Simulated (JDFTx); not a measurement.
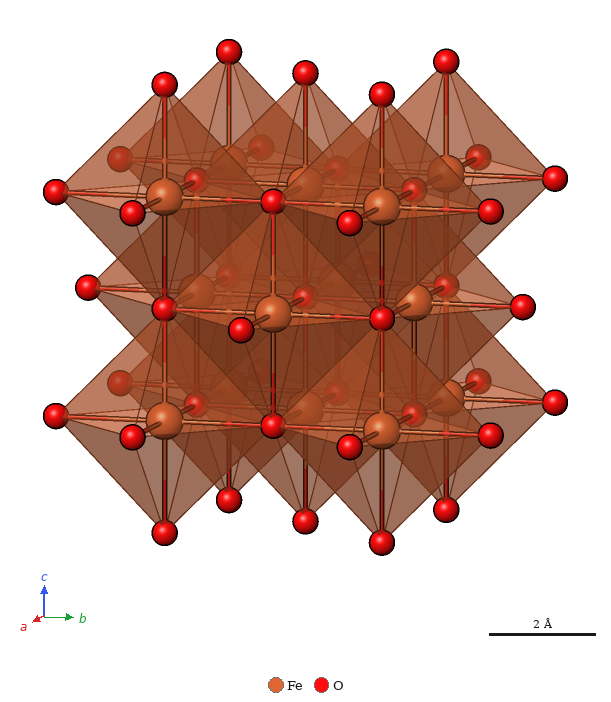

The input geometry (polyhedral view of the cell 4 times as large as that of the calculation, set on its symmetry axes, seen slightly off an axis; polyhedra are completed across the faces of the cell).

## Electronic-structure run, with input and output: FeO

The run: band-structure run of FeO (Fm-3m, 2 atoms in the cell). Method and program: Kohn-Sham DFT of a periodic cell, PBEsol, PseudoDojo-SR-PBEsol-0.4.1-standard, spin-polarised (JDFTx 1.7.0 (patched build)).

The structure derives from an entry of the Crystallography Open Database.

The program's output:
```
*************** JDFTx 1.7.0 (patched build) ***************

Input parsed successfully to the following command list (including defaults):
[... the input with its defaults ...]

---------- Initializing the Grid ----------
R =
[            0      4.07312      4.07312  ]
[      4.07312            0      4.07312  ]
[      4.07312      4.07312            0  ]
unit cell volume = 135.148
G =
[    -0.7713     0.7713     0.7713  ]
[     0.7713    -0.7713     0.7713  ]
[     0.7713     0.7713    -0.7713  ]
Minimum fftbox size, Smin = [  52  52  52  ]
Chosen fftbox size, S = [  54  54  54  ]

---------- Initializing tighter grid for wavefunction operations ----------
R =
[            0      4.07312      4.07312  ]
[      4.07312            0      4.07312  ]
[      4.07312      4.07312            0  ]
unit cell volume = 135.148
G =
[    -0.7713     0.7713     0.7713  ]
[     0.7713    -0.7713     0.7713  ]
[     0.7713     0.7713    -0.7713  ]
Minimum fftbox size, Smin = [  36  36  36  ]
Chosen fftbox size, S = [  36  36  36  ]

---------- Exchange Correlation functional ----------
Initalized PBEsol GGA exchange.
Initalized PBEsol GGA correlation.

---------- Setting up pseudopotentials ----------
Width of ionic core gaussian charges (only for fluid interactions / plotting) set to 0

Reading pseudopotential file 'pseudo/Fe.upf':
  'Fe' pseudopotential, 'PBESOL' functional
  Generated using ONCVPSP code by D. R. Hamann
  16 valence electrons, 4 orbitals, 6 projectors, 1001 radial grid points, with lMax = 2
    3S    l: 0   occupation:  2.0   eigenvalue: -3.445850
    3P    l: 1   occupation:  6.0   eigenvalue: -2.202177
    3D    l: 2   occupation:  6.0   eigenvalue: -0.276701
    4S    l: 0   occupation:  2.0   eigenvalue: -0.195171
  Core radius for overlap checks: 1.56 bohrs.

Reading pseudopotential file 'pseudo/O.upf':
  'O' pseudopotential, 'PBESOL' functional
  Generated using ONCVPSP code by D. R. Hamann
  6 valence electrons, 2 orbitals, 5 projectors, 936 radial grid points, with lMax = 2
    2S    l: 0   occupation:  2.0   eigenvalue: -0.874950
    2P    l: 1   occupation:  4.0   eigenvalue: -0.329796
  Core radius for overlap checks: 1.39 bohrs.

Initialized 2 species with 2 total atoms.

Folded 50 k-points by 1x1x1 to 50 k-points.

---------- Setting up k-points, bands, fillings ----------
No reducable k-points.
Computing the number of bands and number of electrons
Calculating initial fillings.
nElectrons:  22.000000   nBands: 19   nStates: 100

----- Setting up reduced wavefunction bases (one per k-point) -----
average nbasis = 1948.040 , ideal nbasis = 1948.601

---------- Setting up ewald sum ----------
Optimum gaussian width for ewald sums = 1.849939 bohr.
Real space sum over 1331 unit cells with max indices [  5  5  5  ]
Reciprocal space sum over 2197 terms with max indices [  6  6  6  ]

---------- Allocating electronic variables ----------
Reading n_up from file 'run.n_up' ... done
Reading n_dn from file 'run.n_dn' ... done
Initializing wave functions:  linear combination of atomic orbitals
Note: number of bands (19) exceeds available atomic orbitals (14)

----------- Band structure minimization -------------
Minimization will be done independently for each quantum number.

---- Minimization of quantum number:     0  [ +0.0000000 +0.0000000 +0.0000000 ]  0.020000000  spin +1 ----
BandDavidson: Iter:   0  Eband: +0.054991474356347
BandDavidson: Iter:   1  Eband: +0.043590806358243  dEband: -1.140067e-02
BandDavidson: Iter:   2  Eband: +0.040063652236156  dEband: -3.527154e-03
BandDavidson: Iter:   3  Eband: +0.038691900782261  dEband: -1.371751e-03
[... 1122 lines of inner loops ...]
BandDavidson: Iter:   5  Eband: +0.062935970177477  dEband: -3.031252e-06
BandDavidson: Iter:   6  Eband: +0.062935360213308  dEband: -6.099642e-07
BandDavidson: Converged (dEband<1.000000e-06)
	FillingsUpdate:  mu: +0.527867429  nElectrons: 22.000000  magneticMoment: [ Abs: 4.01506  Tot: +4.00131 ]
WARNING: these k-points are no uniform mesh, so that mu and the fillings of partly filled bands are only those of these points: take mu from the calculation that made the density or potential.

Dumping 'bands.eigStats' ...
	eMin: -2.757154 at state 20 ( [ +0.000000 +0.000000 +0.000000 ] spin 1 )
	HOMO: +0.529842 at state 79 ( [ -0.425000 +0.350000 -0.425000 ] spin -1 )
	mu  : +0.527867
	LUMO: +0.531376 at state 20 ( [ +0.000000 +0.000000 +0.000000 ] spin 1 )
	eMax: +1.517603 at state 98 ( [ -0.458333 +0.083333 -0.458333 ] spin -1 )
	HOMO-LUMO gap: +0.001534
	Optical gap  : +0.007001 at state 66 ( [ +0.187500 +0.187500 +0.375000 ] spin -1 )
Done!
```

This output came from the following input.

The input:
```
lattice Face-Centered Cubic 8.1462313780
coords-type Lattice
ion Fe     0.0000000000     0.0000000000     0.0000000000 1
ion O      0.5000000000     0.5000000000     0.5000000000 1

ion-species pseudo/Fe.upf
ion-species pseudo/O.upf
elec-cutoff 45 360
elec-ex-corr gga-PBEsol
elec-smearing Fermi 0.0018374661
elec-n-bands 19
spintype z-spin
initial-magnetic-moments Fe 3
elec-initial-magnetization 4.00131 yes
electronic-minimize nIterations 30 energyDiffThreshold 1e-06
davidson-band-ratio 1.3
forces-output-coords Cartesian
include path.kpoints
symmetries none
fix-electron-density run.$VAR

dump-name bands.$VAR
dump End Ecomponents EigStats BandEigs Kpoints Forces
```

File path.kpoints:
```
kpoint +0.0000000000 +0.0000000000 +0.0000000000 0.020000000000
kpoint +0.0714285714 +0.0000000000 +0.0714285714 0.020000000000
kpoint +0.1428571429 +0.0000000000 +0.1428571429 0.020000000000
kpoint +0.2142857143 +0.0000000000 +0.2142857143 0.020000000000
kpoint +0.2857142857 +0.0000000000 +0.2857142857 0.020000000000
kpoint +0.3571428571 +0.0000000000 +0.3571428571 0.020000000000
kpoint +0.4285714286 +0.0000000000 +0.4285714286 0.020000000000
kpoint +0.5000000000 +0.0000000000 +0.5000000000 0.020000000000
kpoint +0.5000000000 +0.0833333333 +0.5833333333 0.020000000000
kpoint +0.5000000000 +0.1666666667 +0.6666666667 0.020000000000
kpoint +0.5000000000 +0.2500000000 +0.7500000000 0.020000000000
kpoint +0.4375000000 +0.3125000000 +0.7500000000 0.020000000000
kpoint +0.3750000000 +0.3750000000 +0.7500000000 0.020000000000
kpoint +0.3281250000 +0.3281250000 +0.6562500000 0.020000000000
kpoint +0.2812500000 +0.2812500000 +0.5625000000 0.020000000000
kpoint +0.2343750000 +0.2343750000 +0.4687500000 0.020000000000
kpoint +0.1875000000 +0.1875000000 +0.3750000000 0.020000000000
kpoint +0.1406250000 +0.1406250000 +0.2812500000 0.020000000000
kpoint +0.0937500000 +0.0937500000 +0.1875000000 0.020000000000
kpoint +0.0468750000 +0.0468750000 +0.0937500000 0.020000000000
kpoint +0.0000000000 +0.0000000000 +0.0000000000 0.020000000000
kpoint +0.0833333333 +0.0833333333 +0.0833333333 0.020000000000
kpoint +0.1666666667 +0.1666666667 +0.1666666667 0.020000000000
kpoint +0.2500000000 +0.2500000000 +0.2500000000 0.020000000000
kpoint +0.3333333333 +0.3333333333 +0.3333333333 0.020000000000
kpoint +0.4166666667 +0.4166666667 +0.4166666667 0.020000000000
kpoint +0.5000000000 +0.5000000000 +0.5000000000 0.020000000000
kpoint +0.5250000000 +0.4500000000 +0.5250000000 0.020000000000
kpoint +0.5500000000 +0.4000000000 +0.5500000000 0.020000000000
kpoint +0.5750000000 +0.3500000000 +0.5750000000 0.020000000000
kpoint +0.6000000000 +0.3000000000 +0.6000000000 0.020000000000
kpoint +0.6250000000 +0.2500000000 +0.6250000000 0.020000000000
kpoint +0.5625000000 +0.2500000000 +0.6875000000 0.020000000000
kpoint +0.5000000000 +0.2500000000 +0.7500000000 0.020000000000
kpoint +0.5000000000 +0.2916666667 +0.7083333333 0.020000000000
kpoint +0.5000000000 +0.3333333333 +0.6666666667 0.020000000000
kpoint +0.5000000000 +0.3750000000 +0.6250000000 0.020000000000
kpoint +0.5000000000 +0.4166666667 +0.5833333333 0.020000000000
kpoint +0.5000000000 +0.4583333333 +0.5416666667 0.020000000000
kpoint +0.5000000000 +0.5000000000 +0.5000000000 0.020000000000
kpoint +0.4791666667 +0.4791666667 +0.5416666667 0.020000000000
kpoint +0.4583333333 +0.4583333333 +0.5833333333 0.020000000000
kpoint +0.4375000000 +0.4375000000 +0.6250000000 0.020000000000
kpoint +0.4166666667 +0.4166666667 +0.6666666667 0.020000000000
kpoint +0.3958333333 +0.3958333333 +0.7083333333 0.020000000000
kpoint +0.3750000000 +0.3750000000 +0.7500000000 0.020000000000
kpoint +0.6250000000 +0.2500000000 +0.6250000000 0.020000000000
kpoint +0.5833333333 +0.1666666667 +0.5833333333 0.020000000000
kpoint +0.5416666667 +0.0833333333 +0.5416666667 0.020000000000
kpoint +0.5000000000 +0.0000000000 +0.5000000000 0.020000000000
```

Command:
```bash
jdftx -c 1 -i bands.in -o bands.out
```

Key numbers:

| quantity | value |
| --- | --- |
| outcome | converged |
| space group (tolerance 0.01 Å) | Fm-3m (225) |
| electrons treated | 22 |
| Fermi energy | 14.555 eV |
| gap on the band path | 0.00 eV |
| hardware | 1 thread of Intel Xeon (Sapphire Rapids), 64 GiB of memory available, shared host |
| wall time | 26 s |
| peak memory | 0.13 GiB |
